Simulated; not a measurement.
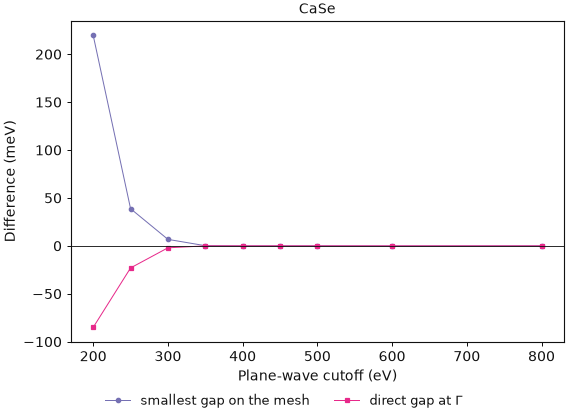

Gaps of rocksalt CaSe, space group Fm-3m (No. 225), 2 atoms in the primitive cell (cubic a = 5.912 Å) as the plane-wave cutoff is raised, all else fixed. The plot shows differences from the last run. Method: PBE, built-in PAW, no spin polarisation, no spin-orbit coupling, 7×7×7 k mesh, Gaussian smearing of 0.05 eV.

How well are these gaps converged with the plane-wave cutoff?

The smallest gap on the mesh starts +220 meV from the last run and stays within 10 meV of it from 300 eV on. The direct gap at Γ starts −85 meV from the last run and stays within 10 meV of it from 300 eV on.

| plane-wave cutoff | smallest gap on the mesh (eV) | direct gap at Γ (eV) |
| --- | --- | --- |
| 200 eV | 2.310 | 3.271 |
| 250 eV | 2.130 | 3.333 |
| 300 eV | 2.098 | 3.354 |
| 350 eV | 2.091 | 3.356 |
| 400 eV | 2.091 | 3.356 |
| 450 eV | 2.091 | 3.356 |
| 500 eV | 2.091 | 3.356 |
| 600 eV | 2.091 | 3.356 |
| 800 eV | 2.091 | 3.356 |

Spin-orbit coupling is left out, which matters for Se. LDA, GGA and most meta-GGA functionals understate gaps.

Time and hardware: 9 timed runs behind this took 0.41 to 1.3 s of wall time each (median 0.66 s), on 2 threads of Arm Neoverse V1. Launch command: `dft run input.yaml --threads 2 --pin off --max-ram 5632MiB --backend cpu --events-out ev --progress --plain --runs-dir out`. The hosts were shared with other jobs. The program was a development build.
